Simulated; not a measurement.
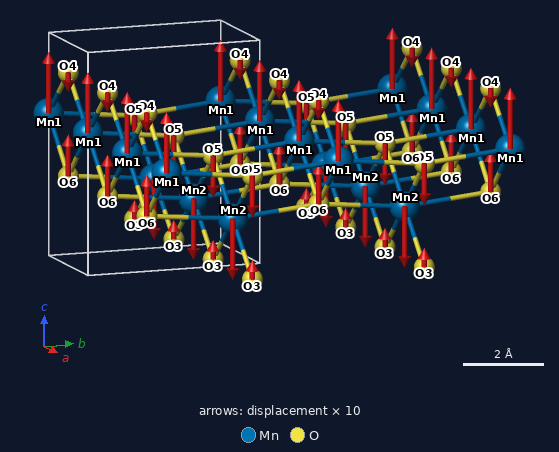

This is a relaxation of solid MnO$_{2}$ (set up in Pmmn) (coarse preliminary run). The starting structure is drawn; red arrows show the displacements (the part carried along by the change of the cell is left out), magnified 10 times.

Style: ball-and-stick. Shown: the cell of the calculation, repeated 3 × 2 × 1 with one cell outlined, slightly off an axis.

Case: 2 of 2 Li taken out, relaxed.

Level of theory: DFT PBE+U+D3(BJ), scalar-relativistic, plane waves, PAW. Settings: plane-wave cutoff 420 eV; k-point mesh 6 × 4 × 4; occupations gaussian; smearing width 0.1 eV; U Mn 3.9 eV; collinear spin; cell and atoms relaxed; force threshold 0.0325 eV/Å; at most 70 steps.

### What happened in the run?

Over 7 accepted moves (10 points after the start) the energy falls by 200 meV per atom. The largest force component goes from 1.6 to 0.008 eV/Å. Pressure: −8.20 GPa at the start and 0.00 GPa at the end. The line search rejected the trial step at point 4 of the run, counted from 0. The SCF was repeated twice at an unchanged geometry on a basis and grid sized afresh for the cell, which shifted the energy by 1.6 meV per atom at most. The largest moves relative to the cell, 0.16 Å, are those of Mn1 and Mn2. Mn2 goes along −c. By element the largest moves are Mn 0.16 Å, O 0.11 Å. Cell: a 2.836 → 2.896 Å (+2.1 %), b 4.631 → 3.854 Å (−16.8 %), c 5.734 → 5.829 Å (+1.6 %). Volume −13.6 %. Near-neighbour distances that change, for instance: Mn1–O5 2.326 → 1.989 Å, Mn1–O4 1.923 → 1.826 Å, Mn1–O6 1.967 → 2.039 Å. Among the angles between lasting bonds that change: O6–Mn2–O6 169.0° → 151.4°, Mn2–O6–Mn2 169.0° → 151.4°, O3–Mn2–O3 95.1° → 104.9°. The space group stays Pmmn (No. 59).

Time and hardware: the PBE+U+D3(BJ) cell relaxation behind this (6 atoms in its input) took 82 s (wall time) on 2 threads of Arm Neoverse V2, with a peak memory of 0.53 GiB. Launch command: `dft run input.yaml --threads 2 --pin off --max-ram 5120MiB --backend cpu --events-out ev --progress --plain --runs-dir out`. The host was shared, and the program was a development build.
